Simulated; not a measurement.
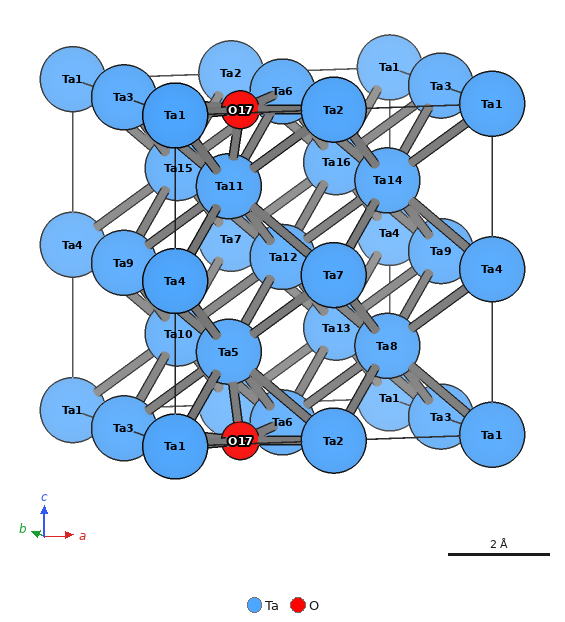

The structure as given in the input (ball-and-stick view of the cell of the calculation, seen slightly off an axis; atoms are numbered from 1 in the order of the input). An atom can appear more than once, as a periodic image.

Run report: Ta16O, geometry relaxation (part 1 of 3)

The run: geometry relaxation of Ta16O (defect cell, 17 atoms in the cell). Method and program: DFT PBE, scalar-relativistic, plane waves, PAW, no spin polarisation.

The structure derives from a Materials Project entry. It belongs to a series of runs on one base structure; here: O interstitial, charge +0, atoms relaxed. Figures and captions count atoms from 1; the log counts them from 0 in places.

**The program's output**
```
Engine: dft, x86_64-unknown-linux-gnu
Pseudopotentials: kind: paw
Pseudopotential: Ta, paw, valence charge 13, recommended cutoff 420 eV (normal), Ta.paw
Pseudopotential: O, paw, valence charge 6, recommended cutoff 420 eV (normal), O.paw
Functional definition: PBE
  parameter kappa = 0.804
  parameter beta = 0.06672455060314922
  exchange = pbe_x(kappa = kappa, mu = beta*pi^2/3)
  correlation = pbe_c(beta = beta)
Crystal: 17 atoms, lattice volume = 292.507 Å³
Basis set: ecut = 420 eV, 5743 PW (Γ), exchange–correlation on 90×90×90 points (8 copies of the dense FFT grid, shifted against one another)
Bands: 129, of which v1, the nominal top of the filled ones, is band 107 counted from 1 (106 counted from 0)
Symmetry: 1 space group operations
Space group: P1 (ITA 1), of the structure as read, at distance tolerance 6.6e-5 Å
k-points: 32 of 64 (time reversal used)
Non-local potential: Ta, projectors of the file, l = 0: 3, l = 1: 2, l = 2: 2, l = 3: 1
Non-local potential: O, projectors of the file, l = 0: 2, l = 1: 2, l = 2: 1
PAW form: soft (Blöchl's): semilocal exchange-correlation on the pseudo side does not see the compensation charge
PAW one-centre angular grid: Ta, 590 points (default); XC on 64 Gauss nodes
PAW one-centre angular grid: O, 110 points (default); XC on 64 Gauss nodes
Initial density: superposition of atomic densities (neutral atoms: chi_scale 0, normalization atom), corrected by the library's trained network
Initial wavefunctions: pseudopotential atomic-orbital guess
Functional: x = pbe(κ = 0.804, μ = 0.2195149727645171), c = pbe(β = 0.06672455060314922)
SCF iter   1: F=—  HF=-159481.530896 eV  |F-HF|=—  |Δ(HF+E_count)|=         —  Δρ=9.97e-3  dr2=9.66e-1  ethr=1.77e-3  ⟨swp⟩=6.1  Hψ=17123  notcnv=0  defer=28
preconditioner: auto → Kerker (q_TF=auto, 2.590 Å⁻¹)  [metal: Δε(μ)=0.025 eV  Ē_g=4.659 eV  σ=0.100 eV  W_gap=0.14  n_scr=80 (ndim 8)  ℏωp=19.9 eV  f_vac=0.000  D(μ)=17.79/eV (n_scr^D=178)]
SCF iter   2: F=—  HF=-159481.428919 eV  |F-HF|=—  |Δ(HF+E_count)|=   1.02e-1  Δρ=3.56e-3  dr2=5.76e-2  ethr=4.51e-4  ⟨swp⟩=2.0  Hψ=5402  notcnv=0  defer=33
SCF iter   3: F=—  HF=-159481.421203 eV  |F-HF|=—  |Δ(HF+E_count)|=   7.72e-3  Δρ=1.72e-3  dr2=1.18e-2  ethr=2.69e-5  ⟨swp⟩=1.8  Hψ=4326  notcnv=0  defer=33
SCF iter   4: F=—  HF=-159481.419113 eV  |F-HF|=—  |Δ(HF+E_count)|=   2.09e-3  Δρ=5.39e-4  dr2=1.12e-3  ethr=5.53e-6  ⟨swp⟩=2.0  Hψ=5146  notcnv=0  defer=33
SCF iter   5: F=—  HF=-159481.418751 eV  |F-HF|=—  |Δ(HF+E_count)|=   3.62e-4  Δρ=1.20e-4  dr2=5.64e-5  ethr=5.22e-7  ⟨swp⟩=2.0  Hψ=5252  notcnv=0  defer=33
SCF iter   6: F=—  HF=-159481.418747 eV  |F-HF|=—  |Δ(HF+E_count)|=   3.03e-6  Δρ=4.63e-5  dr2=1.02e-5  ethr=4.67e-9  ⟨swp⟩=17.9  Hψ=38489  notcnv=0
SCF iter   7: F=-159481.418746 eV  HF=-159481.418747 eV  |F-HF|=2.38e-7  |Δ(HF+E_count)|=   9.89e-7  Δρ=1.14e-5  dr2=4.24e-7  ethr=4.67e-9  ⟨swp⟩=10.7  Hψ=29233  notcnv=0
SCF 1 converged in 7 iterations: F = -159481.418746 eV  dr2 = 4.24e-7
  greatest PAW one-centre occupation: 0.999 electrons in one spin orbital (limit 2), on the Ta atom at site 10 (counted from 0), in its partial waves of l = 0
relax step   1: F+E_penalty+E_count = -159481.41874627 eV  Δ(F+E_penalty+E_count) = +0.000e0 eV  max|allowed force component| = 7.738e0 eV/Å  Δτ_max = 0.0000 Å  (7 SCF iters, dr2 threshold 1.00e-5 eV, accepted)
Initial density: handed on by an earlier stage of this run
Initial wavefunctions: those handed on with the density
SCF iter   1: F=—  HF=-159484.602011 eV  |F-HF|=—  |Δ(HF+E_count)|=         —  Δρ=3.02e-2  dr2=1.38e1  ethr=3.10e-3  ⟨swp⟩=5.1  Hψ=9728  notcnv=0  defer=341
preconditioner: auto → Kerker (q_TF=auto, 2.590 Å⁻¹)  [metal: Δε(μ)=0.007 eV  Ē_g=4.592 eV  σ=0.100 eV  W_gap=0.04  n_scr=80 (ndim 8)  ℏωp=19.9 eV  f_vac=0.000  D(μ)=15.99/eV (n_scr^D=170)]
SCF iter   2: F=—  HF=-159483.409642 eV  |F-HF|=—  |Δ(HF+E_count)|=    1.19e0  Δρ=1.05e-2  dr2=1.54e0  ethr=3.10e-3  ⟨swp⟩=3.0  Hψ=5203  notcnv=0  defer=409
SCF iter   3: F=—  HF=-159483.229569 eV  |F-HF|=—  |Δ(HF+E_count)|=   1.80e-1  Δρ=4.09e-3  dr2=1.76e-1  ethr=7.21e-4  ⟨swp⟩=1.4  Hψ=4790  notcnv=0  defer=405
SCF iter   4: F=—  HF=-159483.203509 eV  |F-HF|=—  |Δ(HF+E_count)|=   2.61e-2  Δρ=1.78e-3  dr2=1.13e-2  ethr=8.21e-5  ⟨swp⟩=2.0  Hψ=5111  notcnv=0  defer=405
SCF iter   5: F=—  HF=-159483.201207 eV  |F-HF|=—  |Δ(HF+E_count)|=   2.30e-3  Δρ=4.68e-4  dr2=7.34e-4  ethr=5.27e-6  ⟨swp⟩=2.1  Hψ=5496  notcnv=0  defer=406
SCF iter   6: F=—  HF=-159483.201098 eV  |F-HF|=—  |Δ(HF+E_count)|=   1.09e-4  Δρ=1.90e-4  dr2=2.77e-4  ethr=3.43e-7  ⟨swp⟩=2.0  Hψ=5134  notcnv=0  defer=406
SCF iter   7: F=-159483.201054 eV  HF=-159483.201070 eV  |F-HF|=1.63e-5  |Δ(HF+E_count)|=   2.79e-5  Δρ=5.98e-5  dr2=2.01e-5  ethr=4.67e-8  ⟨swp⟩=18.4  Hψ=37186  notcnv=0
SCF 2 converged in 7 iterations: F = -159483.201054 eV  dr2 = 2.01e-5
  greatest PAW one-centre occupation: 1.000 electrons in one spin orbital (limit 2), on the Ta atom at site 12 (counted from 0), in its partial waves of l = 0
relax step   2: F+E_penalty+E_count = -159483.20105354 eV  Δ(F+E_penalty+E_count) = -1.782e0 eV  max|allowed force component| = 1.636e0 eV/Å  Δτ_max = 0.1949 Å  (7 SCF iters, dr2 threshold 1.00e-4 eV, accepted)
iter 1 solved again at ethr=4.34e-4 eV; its pass at ethr=3.10e-3 eV (dr2=9.28e-1 eV) is discarded
SCF iter   1: F=—  HF=-159483.639604 eV  |F-HF|=—  |Δ(HF+E_count)|=         —  Δρ=8.55e-3  dr2=9.35e-1  ethr=4.34e-4  ⟨swp⟩=1.1  Hψ=11860  notcnv=0  defer=414
preconditioner: auto → Kerker (q_TF=auto, 2.590 Å⁻¹)  [metal: Δε(μ)=0.052 eV  Ē_g=4.563 eV  σ=0.100 eV  W_gap=0.28  n_scr=80 (ndim 8)  ℏωp=19.9 eV  f_vac=0.000  D(μ)=16.71/eV (n_scr^D=170)]
SCF iter   2: F=—  HF=-159483.555667 eV  |F-HF|=—  |Δ(HF+E_count)|=   8.39e-2  Δρ=3.55e-3  dr2=9.98e-2  ethr=4.34e-4  ⟨swp⟩=2.0  Hψ=4182  notcnv=0  defer=414
SCF iter   3: F=—  HF=-159483.542667 eV  |F-HF|=—  |Δ(HF+E_count)|=   1.30e-2  Δρ=1.46e-3  dr2=1.22e-2  ethr=4.66e-5  ⟨swp⟩=1.1  Hψ=4153  notcnv=0  defer=414
SCF iter   4: F=—  HF=-159483.540625 eV  |F-HF|=—  |Δ(HF+E_count)|=   2.04e-3  Δρ=6.00e-4  dr2=8.76e-4  ethr=5.69e-6  ⟨swp⟩=2.0  Hψ=5122  notcnv=0  defer=414
SCF iter   5: F=—  HF=-159483.540447 eV  |F-HF|=—  |Δ(HF+E_count)|=   1.78e-4  Δρ=1.44e-4  dr2=5.30e-5  ethr=4.09e-7  ⟨swp⟩=2.0  Hψ=5042  notcnv=0  defer=414
SCF iter   6: F=-159483.540432 eV  HF=-159483.540439 eV  |F-HF|=6.90e-6  |Δ(HF+E_count)|=   7.59e-6  Δρ=3.42e-5  dr2=8.32e-6  ethr=2.48e-8  ⟨swp⟩=18.9  Hψ=39423  notcnv=0
SCF 3 converged in 6 iterations: F = -159483.540432 eV  dr2 = 8.32e-6
relax step   3: F+E_penalty+E_count = -159483.54043207 eV  Δ(F+E_penalty+E_count) = -3.394e-1 eV  max|allowed force component| = 9.060e-1 eV/Å  Δτ_max = 0.0865 Å  (6 SCF iters, dr2 threshold 1.00e-4 eV, accepted)
iter 1 solved again at ethr=1.67e-3 eV; its pass at ethr=3.10e-3 eV (dr2=3.57e0 eV) is discarded
SCF iter   1: F=—  HF=-159484.269233 eV  |F-HF|=—  |Δ(HF+E_count)|=         —  Δρ=1.78e-2  dr2=3.62e0  ethr=1.67e-3  ⟨swp⟩=1.0  Hψ=14308  notcnv=0  defer=215
preconditioner: auto → Kerker (q_TF=auto, 2.590 Å⁻¹)  [metal: Δε(μ)=0.021 eV  Ē_g=4.569 eV  σ=0.100 eV  W_gap=0.12  n_scr=80 (ndim 8)  ℏωp=19.9 eV  f_vac=0.000  D(μ)=15.29/eV (n_scr^D=146)]
SCF iter   2: F=—  HF=-159483.905952 eV  |F-HF|=—  |Δ(HF+E_count)|=   3.63e-1  Δρ=7.99e-3  dr2=5.21e-1  ethr=1.67e-3  ⟨swp⟩=2.0  Hψ=5338  notcnv=0  defer=215
SCF iter   3: F=—  HF=-159483.816986 eV  |F-HF|=—  |Δ(HF+E_count)|=   8.90e-2  Δρ=3.26e-3  dr2=8.33e-2  ethr=2.43e-4  ⟨swp⟩=2.2  Hψ=5436  notcnv=0  defer=392
SCF iter   4: F=—  HF=-159483.799338 eV  |F-HF|=—  |Δ(HF+E_count)|=   1.76e-2  Δρ=1.31e-3  dr2=5.05e-3  ethr=3.89e-5  ⟨swp⟩=2.0  Hψ=5116  notcnv=0  defer=392
SCF iter   5: F=—  HF=-159483.798224 eV  |F-HF|=—  |Δ(HF+E_count)|=   1.11e-3  Δρ=4.47e-4  dr2=5.04e-4  ethr=2.36e-6  ⟨swp⟩=2.0  Hψ=5194  notcnv=0  defer=392
SCF iter   6: F=—  HF=-159483.798178 eV  |F-HF|=—  |Δ(HF+E_count)|=   4.61e-5  Δρ=1.24e-4  dr2=7.95e-5  ethr=2.35e-7  ⟨swp⟩=2.0  Hψ=5058  notcnv=0  defer=392
SCF iter   7: F=-159483.798170 eV  HF=-159483.798172 eV  |F-HF|=2.25e-6  |Δ(HF+E_count)|=   6.02e-6  Δρ=3.48e-5  dr2=4.49e-6  ethr=2.40e-8  ⟨swp⟩=18.2  Hψ=38635  notcnv=0
SCF 4 converged in 7 iterations: F = -159483.798170 eV  dr2 = 4.49e-6
  greatest PAW one-centre occupation: 1.000 electrons in one spin orbital (limit 2), on the Ta atom at site 11 (counted from 0), in its partial waves of l = 0
relax step   4: F+E_penalty+E_count = -159483.79816987 eV  Δ(F+E_penalty+E_count) = -2.577e-1 eV  max|allowed force component| = 1.366e0 eV/Å  Δτ_max = 0.2000 Å  (7 SCF iters, dr2 threshold 5.13e-5 eV, accepted)
iter 1 solved again at ethr=1.34e-3 eV; its pass at ethr=3.10e-3 eV (dr2=2.87e0 eV) is discarded
SCF iter   1: F=—  HF=-159484.369895 eV  |F-HF|=—  |Δ(HF+E_count)|=         —  Δρ=1.50e-2  dr2=2.91e0  ethr=1.34e-3  ⟨swp⟩=1.0  Hψ=13770  notcnv=0  defer=226
preconditioner: auto → Kerker (q_TF=auto, 2.590 Å⁻¹)  [metal: Δε(μ)=0.006 eV  Ē_g=4.602 eV  σ=0.100 eV  W_gap=0.03  n_scr=80 (ndim 8)  ℏωp=19.9 eV  f_vac=0.000  D(μ)=15.76/eV (n_scr^D=146)]
SCF iter   2: F=—  HF=-159484.086236 eV  |F-HF|=—  |Δ(HF+E_count)|=   2.84e-1  Δρ=6.59e-3  dr2=3.99e-1  ethr=1.34e-3  ⟨swp⟩=2.4  Hψ=5360  notcnv=0  defer=226
SCF iter   3: F=—  HF=-159484.017737 eV  |F-HF|=—  |Δ(HF+E_count)|=   6.85e-2  Δρ=2.65e-3  dr2=6.45e-2  ethr=1.86e-4  ⟨swp⟩=2.0  Hψ=4680  notcnv=0  defer=302
SCF iter   4: F=—  HF=-159484.003295 eV  |F-HF|=—  |Δ(HF+E_count)|=   1.44e-2  Δρ=1.03e-3  dr2=3.19e-3  ethr=3.01e-5  ⟨swp⟩=2.2  Hψ=5908  notcnv=0  defer=400
SCF iter   5: F=—  HF=-159484.002719 eV  |F-HF|=—  |Δ(HF+E_count)|=   5.76e-4  Δρ=3.63e-4  dr2=2.93e-4  ethr=1.49e-6  ⟨swp⟩=2.0  Hψ=5195  notcnv=0  defer=400
SCF iter   6: F=-159484.002670 eV  HF=-159484.002691 eV  |F-HF|=2.07e-5  |Δ(HF+E_count)|=   2.83e-5  Δρ=8.69e-5  dr2=3.31e-5  ethr=4.67e-8  ⟨swp⟩=18.1  Hψ=37513  notcnv=0
SCF 5 converged in 6 iterations: F = -159484.002670 eV  dr2 = 3.31e-5
relax step   5: F+E_penalty+E_count = -159484.00266989 eV  Δ(F+E_penalty+E_count) = -2.045e-1 eV  max|allowed force component| = 1.789e0 eV/Å  Δτ_max = 0.1931 Å  (6 SCF iters, dr2 threshold 1.00e-4 eV, accepted)
iter 1 solved again at ethr=1.33e-3 eV; its pass at ethr=3.10e-3 eV (dr2=2.85e0 eV) is discarded
SCF iter   1: F=—  HF=-159484.527844 eV  |F-HF|=—  |Δ(HF+E_count)|=         —  Δρ=1.42e-2  dr2=2.86e0  ethr=1.33e-3  ⟨swp⟩=1.0  Hψ=14658  notcnv=0  defer=245
preconditioner: auto → Kerker (q_TF=auto, 2.590 Å⁻¹)  [metal: Δε(μ)=0.000 eV  Ē_g=4.613 eV  σ=0.100 eV  W_gap=0.00  n_scr=80 (ndim 8)  ℏωp=19.9 eV  f_vac=0.000  D(μ)=16.84/eV (n_scr^D=170)]
SCF iter   2: F=—  HF=-159484.269604 eV  |F-HF|=—  |Δ(HF+E_count)|=   2.58e-1  Δρ=5.78e-3  dr2=3.25e-1  ethr=1.33e-3  ⟨swp⟩=2.5  Hψ=5426  notcnv=0  defer=245
SCF iter   3: F=—  HF=-159484.219770 eV  |F-HF|=—  |Δ(HF+E_count)|=   4.98e-2  Δρ=2.41e-3  dr2=5.32e-2  ethr=1.52e-4  ⟨swp⟩=2.0  Hψ=4864  notcnv=0  defer=380
SCF iter   4: F=—  HF=-159484.207876 eV  |F-HF|=—  |Δ(HF+E_count)|=   1.19e-2  Δρ=9.31e-4  dr2=2.77e-3  ethr=2.49e-5  ⟨swp⟩=2.0  Hψ=5132  notcnv=0  defer=380
SCF iter   5: F=—  HF=-159484.207351 eV  |F-HF|=—  |Δ(HF+E_count)|=   5.25e-4  Δρ=3.18e-4  dr2=2.09e-4  ethr=1.29e-6  ⟨swp⟩=2.0  Hψ=5136  notcnv=0  defer=380
SCF iter   6: F=-159484.207320 eV  HF=-159484.207333 eV  |F-HF|=1.22e-5  |Δ(HF+E_count)|=   1.82e-5  Δρ=7.42e-5  dr2=1.97e-5  ethr=4.67e-8  ⟨swp⟩=18.7  Hψ=37604  notcnv=0
SCF 6 converged in 6 iterations: F = -159484.207320 eV  dr2 = 1.97e-5
relax step   6: F+E_penalty+E_count = -159484.20732029 eV  Δ(F+E_penalty+E_count) = -2.047e-1 eV  max|allowed force component| = 7.995e-1 eV/Å  Δτ_max = 0.2000 Å  (6 SCF iters, dr2 threshold 1.00e-4 eV, accepted)
iter 1 solved again at ethr=2.41e-4 eV; its pass at ethr=3.10e-3 eV (dr2=5.16e-1 eV) is discarded
SCF iter   1: F=—  HF=-159484.290297 eV  |F-HF|=—  |Δ(HF+E_count)|=         —  Δρ=6.23e-3  dr2=5.19e-1  ethr=2.41e-4  ⟨swp⟩=1.0  Hψ=11877  notcnv=0  defer=384
preconditioner: auto → Kerker (q_TF=auto, 2.590 Å⁻¹)  [metal: Δε(μ)=0.001 eV  Ē_g=4.629 eV  σ=0.100 eV  W_gap=0.00  n_scr=80 (ndim 8)  ℏωp=19.9 eV  f_vac=0.000  D(μ)=16.04/eV (n_scr^D=170)]
SCF iter   2: F=—  HF=-159484.242883 eV  |F-HF|=—  |Δ(HF+E_count)|=   4.74e-2  Δρ=2.70e-3  dr2=5.98e-2  ethr=2.41e-4  ⟨swp⟩=2.0  Hψ=4190  notcnv=0  defer=384
SCF iter   3: F=—  HF=-159484.233419 eV  |F-HF|=—  |Δ(HF+E_count)|=   9.46e-3  Δρ=1.04e-3  dr2=9.34e-3  ethr=2.79e-5  ⟨swp⟩=2.0  Hψ=4296  notcnv=0  defer=384
SCF iter   4: F=—  HF=-159484.231487 eV  |F-HF|=—  |Δ(HF+E_count)|=   1.93e-3  Δρ=2.41e-4  dr2=2.66e-4  ethr=4.36e-6  ⟨swp⟩=2.0  Hψ=5136  notcnv=0  defer=384
SCF iter   5: F=-159484.231428 eV  HF=-159484.231446 eV  |F-HF|=1.83e-5  |Δ(HF+E_count)|=   4.01e-5  Δρ=8.63e-5  dr2=2.81e-5  ethr=4.67e-8  ⟨swp⟩=18.8  Hψ=38176  notcnv=0
SCF 7 converged in 5 iterations: F = -159484.231428 eV  dr2 = 2.81e-5
  greatest PAW one-centre occupation: 0.999 electrons in one spin orbital (limit 2), on the Ta atom at site 8 (counted from 0), in its partial waves of l = 0
relax step   7: F+E_penalty+E_count = -159484.23142813 eV  Δ(F+E_penalty+E_count) = -2.411e-2 eV  max|allowed force component| = 2.347e-1 eV/Å  Δτ_max = 0.0831 Å  (5 SCF iters, dr2 threshold 1.00e-4 eV, accepted)
```

Cost: the PBE relaxation behind this (17 atoms in its input) needed 12 min on 4 threads of Intel Xeon at 2.5 GHz (Skylake/Cascade Lake), with a peak memory of 1.6 GiB. Command: `dft run input.yaml --threads 4 --pin off --max-ram 10240MiB --backend cpu --events-out ev --progress --plain --runs-dir out`. The host was shared, and the program was a development build.
